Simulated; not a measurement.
Geometry relaxation of Al8As8H2CO2 (part 1 of 6)

System: Al8As8H2CO2 (slab, 21 atoms in the cell).
Method: DFT PBE+D3(BJ), scalar-relativistic, plane waves, PAW, no spin polarisation.

The structure derives from an entry of the Crystallography Open Database. The input holds or restrains some coordinates. Forces given for the steps count only the free coordinates. It belongs to a series of runs on one base structure; here: 1 HCOOH a cell, inverted, over a bridge Al-As site.

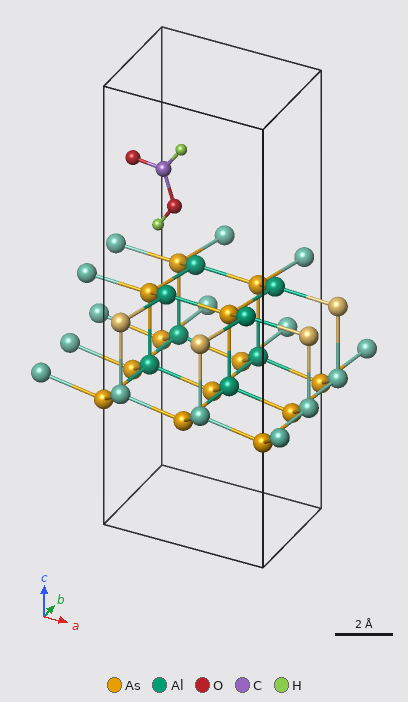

The structure as given in the input (ball-and-stick view of the cell of the calculation, with the vacuum cut short, seen slightly off an axis; neighbours outside the cell are drawn fainter). An atom can appear more than once, as a periodic image.

Input
```yaml
crystal:
  lattice:
    - [8.0103882437, 0.0, 0.0]
    - [-4.0051941218, 6.9371997132, 0.0]
    - [0.0, 0.0, 24.982884133]
  atoms:
    - { symbol: As, position: [0.5, 0.0, 0.3202192332] }
    - { symbol: As, position: [0.5, 0.5, 0.3202192332] }
    - { symbol: As, position: [0.0, 0.0, 0.3202192332] }
    - { symbol: As, position: [0.0, 0.5, 0.3202192332] }
    - { symbol: Al, position: [0.1666666667, 0.8333333333, 0.3529439107] }
    - { symbol: Al, position: [0.1666666667, 0.3333333333, 0.3529439107] }
    - { symbol: Al, position: [0.6666666667, 0.8333333333, 0.3529439107] }
    - { symbol: Al, position: [0.6666666667, 0.3333333333, 0.3529439107] }
    - { symbol: As, position: [0.6666666667, 0.8333333333, 0.4592711124] }
    - { symbol: As, position: [0.6666666667, 0.3333333333, 0.4592711124] }
    - { symbol: As, position: [0.1666666667, 0.8333333333, 0.4592711124] }
    - { symbol: As, position: [0.1666666667, 0.3333333333, 0.4592711124] }
    - { symbol: Al, position: [0.3333333333, 0.6666666667, 0.4817878391] }
    - { symbol: Al, position: [0.3333333333, 0.1666666667, 0.4817878391] }
    - { symbol: Al, position: [0.8333333333, 0.6666666667, 0.4817878391] }
    - { symbol: Al, position: [0.8333333333, 0.1666666667, 0.4817878391] }
    - { symbol: O, position: [0.342635519, 0.2776837668, 0.6038273916] }
    - { symbol: C, position: [0.2805738288, 0.2591432462, 0.656587513] }
    - { symbol: O, position: [0.1075397148, 0.2074337268, 0.6668825614] }
    - { symbol: H, position: [0.25, 0.25, 0.5730503206] }
    - { symbol: H, position: [0.3814625717, 0.2892814051, 0.6889336583] }
basis:
  ecutwfc: 420
kpoints:
  mp_grid: { grid: [2, 2, 1] }
hamiltonian:
  xc: pbe
  dispersion: d3bj
scf:
  occupations: { method: gaussian, width: 0.05 }
output:
  forces: true
  eigenvalues: true
  write_density: true
  write_potential: true
  elf: true
  volumetric_format: npy
relax:
  adjacent_minimum: "off"
  f_tol: 0.04
  max_steps: 100
  constraints: [{ sites: [0, 1, 2, 3, 4, 5, 6, 7] }]
efield:
  axis: 3
  dipole_correction: true
  ramp_width: 0.04
```

Command:
```bash
dft run input.yaml --threads 4 --pin off --max-ram 10240MiB --backend cpu --events-out ev --progress --plain --runs-dir out
```

What the program printed
```
Engine: dft, aarch64-unknown-linux-gnu
Pseudopotentials: kind: paw
Pseudopotential: As, paw, valence charge 15, recommended cutoff 420 eV (normal), As.paw
Pseudopotential: Al, paw, valence charge 3, recommended cutoff 420 eV (normal), Al.paw
Pseudopotential: O, paw, valence charge 6, recommended cutoff 420 eV (normal), O.paw
Pseudopotential: C, paw, valence charge 4, recommended cutoff 420 eV (normal), C.paw
Pseudopotential: H, paw, valence charge 1, recommended cutoff 420 eV (normal), H.paw
Functional definition: PBE
  parameter kappa = 0.804
  parameter beta = 0.06672455060314922
  exchange = pbe_x(kappa = kappa, mu = beta*pi^2/3)
  correlation = pbe_c(beta = beta)
Crystal: 21 atoms, lattice volume = 1388.290 Å³
Basis set: ecut = 420 eV, 27281 PW (Γ), exchange–correlation on 108×108×360 points (8 copies of the dense FFT grid, shifted against one another)
Bands: 102, of which v1, the nominal top of the filled ones, is band 81 counted from 1 (80 counted from 0)
Symmetry: 1 space group operations
Space group: P1 (ITA 1), of the structure as read, at distance tolerance 1.1e-4 Å
k-points: 4
Non-local potential: As, projectors of the file, l = 0: 2, l = 1: 2, l = 2: 3, l = 3: 1
Non-local potential: Al, projectors of the file, l = 0: 2, l = 1: 2, l = 2: 1
Non-local potential: O, projectors of the file, l = 0: 2, l = 1: 2, l = 2: 1
Non-local potential: C, projectors of the file, l = 0: 2, l = 1: 2, l = 2: 1
Non-local potential: H, projectors of the file, l = 0: 2, l = 1: 1
PAW form: soft (Blöchl's): semilocal exchange-correlation on the pseudo side does not see the compensation charge
PAW one-centre angular grid: As, 590 points (default); XC on 64 Gauss nodes
PAW one-centre angular grid: Al, 110 points (default); XC on 64 Gauss nodes
PAW one-centre angular grid: O, 110 points (default); XC on 64 Gauss nodes
PAW one-centre angular grid: C, 110 points (default); XC on 64 Gauss nodes
PAW one-centre angular grid: H, 110 points (default); XC on 64 Gauss nodes
Initial density: superposition of atomic densities (neutral atoms: chi_scale 0, normalization atom), corrected by the library's trained network
Initial wavefunctions: pseudopotential atomic-orbital guess
Functional: x = pbe(κ = 0.804, μ = 0.2195149727645171), c = pbe(β = 0.06672455060314922)
SCF iter   1: F=—  HF=-44569.160419 eV  |F-HF|=—  |Δ(HF+E_count)|=         —  Δρ=3.29e-3  dr2=1.90e0  ethr=1.77e-3  p=0.439 e·Å  D=5.72e-2 V/Å  ΔV_dip=-1.43 eV  dr2_dipole=5.09e-1  V_vac-E_F(+/−)=3.91/5.33 eV  ⟨swp⟩=8.0  Hψ=1756  notcnv=0  defer=15
efield: sawtooth ramp at fractional position 0.9846 (placed from the atoms, in the widest stretch of the axis that holds none; the zero of the levels goes with the place), width 0.0400; the density the first Hamiltonian is built on has a dipole p = 0.439 e·Å; the dipole correction subtracts the counter field D = 5.72e-2 V/Å, which shifts the + side's vacuum level by -1.43 eV against the − side's; the planar-averaged density in the ramp window peaks in size at 9.9e-6 e/Å³
preconditioner: auto → Resta (q_TF=auto, 1.907 Å⁻¹)  ε∞=2.2  [insulator: Δε(μ)=0.751 eV  Ē_g=8.195 eV  σ=0.050 eV  W_gap=1.00  n_scr=176 (ndim 8)  ℏωp=8.8 eV  f_vac=0.639  D(μ)=0.00/eV (n_scr^D=0)  ε∞_Penn≈2.2  vacuum switching on, ρ_ref=4.9e-3 e/Å³]
SCF iter   2: F=—  HF=-44570.948640 eV  |F-HF|=—  |Δ(HF+E_count)|=    1.79e0  Δρ=1.56e-2  dr2=5.94e1  ethr=1.17e-3  p=1.100 e·Å  D=1.43e-1 V/Å  ΔV_dip=-3.58 eV  dr2_dipole=1.95e1  V_vac-E_F(+/−)=2.82/6.40 eV  ⟨swp⟩=3.0  Hψ=648  notcnv=0  defer=54  recentre
preconditioner: auto → LDOS  [metal: Δε(μ)=0.037 eV  Ē_g=7.968 eV  σ=0.050 eV  W_gap=0.39  n_scr=176 (ndim 8)  ℏωp=8.8 eV  f_vac=0.639  D(μ)=25.18/eV (n_scr^D=140)  β→1.0]
SCF iter   3: F=—  HF=-44569.076497 eV  |F-HF|=—  |Δ(HF+E_count)|=    1.87e0  Δρ=2.38e-3  dr2=1.18e0  ethr=1.17e-3  p=0.476 e·Å  D=6.21e-2 V/Å  ΔV_dip=-1.55 eV  dr2_dipole=3.23e-1  V_vac-E_F(+/−)=3.83/5.38 eV  ⟨swp⟩=3.0  Hψ=587  notcnv=0  defer=29
SCF iter   4: F=—  HF=-44568.976207 eV  |F-HF|=—  |Δ(HF+E_count)|=   1.00e-1  Δρ=1.90e-3  dr2=3.67e-1  ethr=7.29e-4  p=0.548 e·Å  D=7.15e-2 V/Å  ΔV_dip=-1.79 eV  dr2_dipole=8.88e-2  V_vac-E_F(+/−)=3.62/5.41 eV  ⟨swp⟩=1.5  Hψ=475  notcnv=0  defer=53
SCF iter   5: F=—  HF=-44568.937003 eV  |F-HF|=—  |Δ(HF+E_count)|=   3.92e-2  Δρ=4.88e-4  dr2=3.13e-3  ethr=2.27e-4  p=0.613 e·Å  D=7.99e-2 V/Å  ΔV_dip=-2.00 eV  dr2_dipole=1.35e-5  V_vac-E_F(+/−)=3.46/5.46 eV  ⟨swp⟩=2.2  Hψ=501  notcnv=0  defer=54
SCF iter   6: F=—  HF=-44568.936878 eV  |F-HF|=—  |Δ(HF+E_count)|=   1.25e-4  Δρ=1.98e-4  dr2=1.93e-3  ethr=1.93e-6  p=0.608 e·Å  D=7.93e-2 V/Å  ΔV_dip=-1.98 eV  dr2_dipole=3.66e-4  V_vac-E_F(+/−)=3.48/5.46 eV  ⟨swp⟩=2.0  Hψ=716  notcnv=0  defer=54
SCF iter   7: F=—  HF=-44568.936889 eV  |F-HF|=—  |Δ(HF+E_count)|=   1.14e-5  Δρ=6.33e-5  dr2=1.68e-4  ethr=1.19e-6  p=0.611 e·Å  D=7.96e-2 V/Å  ΔV_dip=-1.99 eV  dr2_dipole=2.54e-5  V_vac-E_F(+/−)=3.47/5.46 eV  ⟨swp⟩=2.0  Hψ=459  notcnv=0  defer=54
SCF iter   8: F=-44568.936906 eV  HF=-44568.936915 eV  |F-HF|=8.62e-6  |Δ(HF+E_count)|=   2.55e-5  Δρ=3.06e-5  dr2=1.90e-5  ethr=2.47e-8  p=0.612 e·Å  D=7.98e-2 V/Å  ΔV_dip=-1.99 eV  dr2_dipole=1.26e-6  V_vac-E_F(+/−)=3.47/5.46 eV  ⟨swp⟩=23.2  Hψ=4061  notcnv=0
SCF 1 converged in 8 iterations: F = -44568.936906 eV  dr2 = 1.90e-5
  greatest PAW one-centre occupation: 0.999 electrons in one spin orbital (limit 2), on the As atom at site 3 (counted from 0), in its partial waves of l = 2
relax step   1: F+E_penalty+E_count = -44568.93690615 eV  Δ(F+E_penalty+E_count) = +0.000e0 eV  max|allowed force component| = 5.012e0 eV/Å  Δτ_max = 0.0000 Å  (8 SCF iters, dr2 threshold 4.00e-5 eV, accepted)
Initial density: handed on by an earlier stage of this run
Initial wavefunctions: those handed on with the density
iter 1 solved again at ethr=5.55e-5 eV; its pass at ethr=3.10e-3 eV (dr2=8.99e-2 eV) is discarded
SCF iter   1: F=—  HF=-44569.282365 eV  |F-HF|=—  |Δ(HF+E_count)|=         —  Δρ=3.88e-3  dr2=9.17e-2  ethr=5.55e-5  p=0.612 e·Å  D=7.98e-2 V/Å  ΔV_dip=-1.99 eV  dr2_dipole=1.68e-3  V_vac-E_F(+/−)=3.43/5.42 eV  ⟨swp⟩=2.0  Hψ=1402  notcnv=0  defer=53
efield: sawtooth ramp at fractional position 0.9846 (handed on by an earlier solve), width 0.0400; the density the first Hamiltonian is built on has a dipole p = 0.612 e·Å; the dipole correction subtracts the counter field D = 7.98e-2 V/Å, which shifts the + side's vacuum level by -1.99 eV against the − side's; the planar-averaged density in the ramp window peaks in size at 4.0e-7 e/Å³
preconditioner: auto → Resta (q_TF=auto, 1.907 Å⁻¹)  ε∞=2.2  [insulator: Δε(μ)=0.262 eV  Ē_g=8.146 eV  σ=0.050 eV  W_gap=1.00  n_scr=176 (ndim 8)  ℏωp=8.8 eV  f_vac=0.639  D(μ)=0.02/eV (n_scr^D=0)  ε∞_Penn≈2.2  vacuum switching on, ρ_ref=4.8e-3 e/Å³]
SCF iter   2: F=—  HF=-44569.279045 eV  |F-HF|=—  |Δ(HF+E_count)|=   3.32e-3  Δρ=1.90e-3  dr2=5.39e-2  ethr=5.55e-5  p=0.646 e·Å  D=8.42e-2 V/Å  ΔV_dip=-2.10 eV  dr2_dipole=1.24e-2  V_vac-E_F(+/−)=3.37/5.47 eV  ⟨swp⟩=2.0  Hψ=548  notcnv=0  defer=53
preconditioner: auto → LDOS  [insulator: Δε(μ)=0.185 eV  Ē_g=8.136 eV  σ=0.050 eV  W_gap=0.99  n_scr=176 (ndim 8)  ℏωp=8.8 eV  f_vac=0.639  D(μ)=0.72/eV (n_scr^D=2)  ε∞_Penn≈2.2  β→1.0]
SCF iter   3: F=—  HF=-44569.278798 eV  |F-HF|=—  |Δ(HF+E_count)|=   2.46e-4  Δρ=4.23e-4  dr2=2.65e-3  ethr=3.33e-5  p=0.612 e·Å  D=7.97e-2 V/Å  ΔV_dip=-1.99 eV  dr2_dipole=8.11e-5  V_vac-E_F(+/−)=3.42/5.41 eV  ⟨swp⟩=2.0  Hψ=510  notcnv=0  defer=53
SCF iter   4: F=—  HF=-44569.279003 eV  |F-HF|=—  |Δ(HF+E_count)|=   2.04e-4  Δρ=3.18e-4  dr2=2.70e-3  ethr=1.63e-6  p=0.619 e·Å  D=8.07e-2 V/Å  ΔV_dip=-2.02 eV  dr2_dipole=3.11e-4  V_vac-E_F(+/−)=3.43/5.44 eV  ⟨swp⟩=3.0  Hψ=596  notcnv=0  defer=53
SCF iter   5: F=—  HF=-44569.278771 eV  |F-HF|=—  |Δ(HF+E_count)|=   2.32e-4  Δρ=2.20e-4  dr2=1.02e-3  ethr=1.63e-6  p=0.619 e·Å  D=8.07e-2 V/Å  ΔV_dip=-2.02 eV  dr2_dipole=1.71e-4  V_vac-E_F(+/−)=3.42/5.44 eV  ⟨swp⟩=3.0  Hψ=508  notcnv=0  defer=54
SCF iter   6: F=—  HF=-44569.278604 eV  |F-HF|=—  |Δ(HF+E_count)|=   1.67e-4  Δρ=2.75e-5  dr2=4.65e-5  ethr=6.28e-7  p=0.616 e·Å  D=8.03e-2 V/Å  ΔV_dip=-2.01 eV  dr2_dipole=1.06e-5  V_vac-E_F(+/−)=3.43/5.43 eV  ⟨swp⟩=2.0  Hψ=518  notcnv=0  defer=54
SCF iter   7: F=-44569.278602 eV  HF=-44569.278603 eV  |F-HF|=1.25e-6  |Δ(HF+E_count)|=   1.36e-6  Δρ=1.02e-5  dr2=3.87e-6  ethr=2.87e-8  p=0.616 e·Å  D=8.02e-2 V/Å  ΔV_dip=-2.00 eV  dr2_dipole=8.34e-7  V_vac-E_F(+/−)=3.43/5.43 eV  ⟨swp⟩=21.5  Hψ=4263  notcnv=0
SCF 2 converged in 7 iterations: F = -44569.278602 eV  dr2 = 3.87e-6
[... from here on the iterations of each SCF are left out, up to the last one ...]
relax step   2: F+E_penalty+E_count = -44569.27860164 eV  Δ(F+E_penalty+E_count) = -3.417e-1 eV  max|allowed force component| = 2.194e0 eV/Å  Δτ_max = 0.1922 Å  (7 SCF iters, dr2 threshold 1.00e-4 eV, accepted)
[... from here on the SCF iterations and repeated set-up lines of each step are left out, up to the last step ...]
SCF 3 converged in 7 iterations: F = -44569.170274 eV  dr2 = 1.77e-5
relax step   3: F+E_penalty+E_count = -44569.17027415 eV  Δ(F+E_penalty+E_count) = +1.083e-1 eV  max|allowed force component| = 2.154e0 eV/Å  Δτ_max = 0.1929 Å  (7 SCF iters, dr2 threshold 1.00e-4 eV, rejected (line search))
SCF 4 converged in 10 iterations: F = -44569.354332 eV  dr2 = 1.49e-8
relax step   4: F+E_penalty+E_count = -44569.35433158 eV  Δ(F+E_penalty+E_count) = -7.573e-2 eV  max|allowed force component| = 8.479e-1 eV/Å  Δτ_max = 0.0965 Å  (10 SCF iters, accepted)
SCF 5 converged in 6 iterations: F = -44569.392783 eV  dr2 = 7.45e-6
relax step   5: F+E_penalty+E_count = -44569.39278263 eV  Δ(F+E_penalty+E_count) = -3.845e-2 eV  max|allowed force component| = 3.329e-1 eV/Å  Δτ_max = 0.0952 Å  (6 SCF iters, dr2 threshold 1.00e-4 eV, accepted)
SCF 6 converged in 6 iterations: F = -44569.411094 eV  dr2 = 5.94e-6
relax step   6: F+E_penalty+E_count = -44569.41109419 eV  Δ(F+E_penalty+E_count) = -1.831e-2 eV  max|allowed force component| = 3.721e-1 eV/Å  Δτ_max = 0.1460 Å  (6 SCF iters, dr2 threshold 1.66e-5 eV, accepted)
SCF 7 converged in 7 iterations: F = -44569.433896 eV  dr2 = 1.21e-5
relax step   7: F+E_penalty+E_count = -44569.43389557 eV  Δ(F+E_penalty+E_count) = -2.280e-2 eV  max|allowed force component| = 2.276e-1 eV/Å  Δτ_max = 0.1953 Å  (7 SCF iters, dr2 threshold 2.13e-5 eV, accepted)
SCF 8 converged in 9 iterations: F = -44569.467396 eV  dr2 = 2.82e-6
relax step   8: F+E_penalty+E_count = -44569.46739600 eV  Δ(F+E_penalty+E_count) = -3.350e-2 eV  max|allowed force component| = 1.727e-1 eV/Å  Δτ_max = 0.1938 Å  (9 SCF iters, dr2 threshold 1.94e-5 eV, accepted)
SCF 9 converged in 7 iterations: F = -44569.523657 eV  dr2 = 6.92e-6
relax step   9: F+E_penalty+E_count = -44569.52365716 eV  Δ(F+E_penalty+E_count) = -5.626e-2 eV  max|allowed force component| = 2.979e-1 eV/Å  Δτ_max = 0.1933 Å  (7 SCF iters, dr2 threshold 1.12e-5 eV, accepted)
SCF 10 converged in 6 iterations: F = -44569.613085 eV  dr2 = 2.28e-5
relax step  10: F+E_penalty+E_count = -44569.61308542 eV  Δ(F+E_penalty+E_count) = -8.943e-2 eV  max|allowed force component| = 3.957e-1 eV/Å  Δτ_max = 0.1950 Å  (6 SCF iters, dr2 threshold 5.11e-5 eV, accepted)
SCF 11 converged in 6 iterations: F = -44569.735562 eV  dr2 = 1.47e-5
relax step  11: F+E_penalty+E_count = -44569.73556248 eV  Δ(F+E_penalty+E_count) = -1.225e-1 eV  max|allowed force component| = 4.460e-1 eV/Å  Δτ_max = 0.1950 Å  (6 SCF iters, dr2 threshold 1.00e-4 eV, accepted)
SCF 12 converged in 6 iterations: F = -44569.898492 eV  dr2 = 4.29e-5
relax step  12: F+E_penalty+E_count = -44569.89849160 eV  Δ(F+E_penalty+E_count) = -1.629e-1 eV  max|allowed force component| = 4.433e-1 eV/Å  Δτ_max = 0.1950 Å  (6 SCF iters, dr2 threshold 1.00e-4 eV, accepted)
SCF 13 converged in 6 iterations: F = -44570.148089 eV  dr2 = 3.22e-5
relax step  13: F+E_penalty+E_count = -44570.14808917 eV  Δ(F+E_penalty+E_count) = -2.496e-1 eV  max|allowed force component| = 4.613e-1 eV/Å  Δτ_max = 0.1998 Å  (6 SCF iters, dr2 threshold 1.00e-4 eV, accepted)
SCF 14 converged in 6 iterations: F = -44570.403965 eV  dr2 = 2.01e-5
relax step  14: F+E_penalty+E_count = -44570.40396535 eV  Δ(F+E_penalty+E_count) = -2.559e-1 eV  max|allowed force component| = 4.278e-1 eV/Å  Δτ_max = 0.1932 Å  (6 SCF iters, dr2 threshold 1.00e-4 eV, accepted)
SCF 15 converged in 6 iterations: F = -44570.674826 eV  dr2 = 1.55e-5
relax step  15: F+E_penalty+E_count = -44570.67482624 eV  Δ(F+E_penalty+E_count) = -2.709e-1 eV  max|allowed force component| = 3.931e-1 eV/Å  Δτ_max = 0.1956 Å  (6 SCF iters, dr2 threshold 1.00e-4 eV, accepted)
SCF 16 converged in 6 iterations: F = -44570.846759 eV  dr2 = 3.33e-5
relax step  16: F+E_penalty+E_count = -44570.84675941 eV  Δ(F+E_penalty+E_count) = -1.719e-1 eV  max|allowed force component| = 2.972e-1 eV/Å  Δτ_max = 0.1953 Å  (6 SCF iters, dr2 threshold 1.00e-4 eV, accepted)
SCF 17 converged in 7 iterations: F = -44570.965697 eV  dr2 = 3.15e-6
relax step  17: F+E_penalty+E_count = -44570.96569712 eV  Δ(F+E_penalty+E_count) = -1.189e-1 eV  max|allowed force component| = 8.848e-1 eV/Å  Δτ_max = 0.1957 Å  (7 SCF iters, dr2 threshold 5.05e-5 eV, accepted)
SCF 18 converged in 7 iterations: F = -44571.087521 eV  dr2 = 2.13e-5
relax step  18: F+E_penalty+E_count = -44571.08752091 eV  Δ(F+E_penalty+E_count) = -1.218e-1 eV  max|allowed force component| = 6.289e-1 eV/Å  Δτ_max = 0.2000 Å  (7 SCF iters, dr2 threshold 1.00e-4 eV, accepted)
SCF 19 converged in 7 iterations: F = -44571.155780 eV  dr2 = 5.64e-6
relax step  19: F+E_penalty+E_count = -44571.15577954 eV  Δ(F+E_penalty+E_count) = -6.826e-2 eV  max|allowed force component| = 3.977e-1 eV/Å  Δτ_max = 0.1934 Å  (7 SCF iters, dr2 threshold 1.00e-4 eV, accepted)
SCF 20 converged in 6 iterations: F = -44571.185666 eV  dr2 = 2.68e-5
relax step  20: F+E_penalty+E_count = -44571.18566624 eV  Δ(F+E_penalty+E_count) = -2.989e-2 eV  max|allowed force component| = 7.969e-1 eV/Å  Δτ_max = 0.2000 Å  (6 SCF iters, dr2 threshold 6.32e-5 eV, accepted)
SCF 21 converged in 6 iterations: F = -44571.189467 eV  dr2 = 2.07e-5
relax step  21: F+E_penalty+E_count = -44571.18946663 eV  Δ(F+E_penalty+E_count) = -3.800e-3 eV  max|allowed force component| = 4.321e-1 eV/Å  Δτ_max = 0.1355 Å  (6 SCF iters, dr2 threshold 1.00e-4 eV, accepted)
SCF 22 converged in 5 iterations: F = -44571.202130 eV  dr2 = 4.24e-5
relax step  22: F+E_penalty+E_count = -44571.20213048 eV  Δ(F+E_penalty+E_count) = -1.266e-2 eV  max|allowed force component| = 1.639e-1 eV/Å  Δτ_max = 0.0687 Å  (5 SCF iters, dr2 threshold 5.49e-5 eV, accepted)
SCF 23 converged in 6 iterations: F = -44571.203285 eV  dr2 = 2.45e-6
```

The PBE+D3(BJ) relaxation behind this (21 atoms in its input) needed 12 min on 4 threads of Arm Neoverse V1, with a peak memory of 3 GiB. The host was shared with other jobs. The program was a development build.
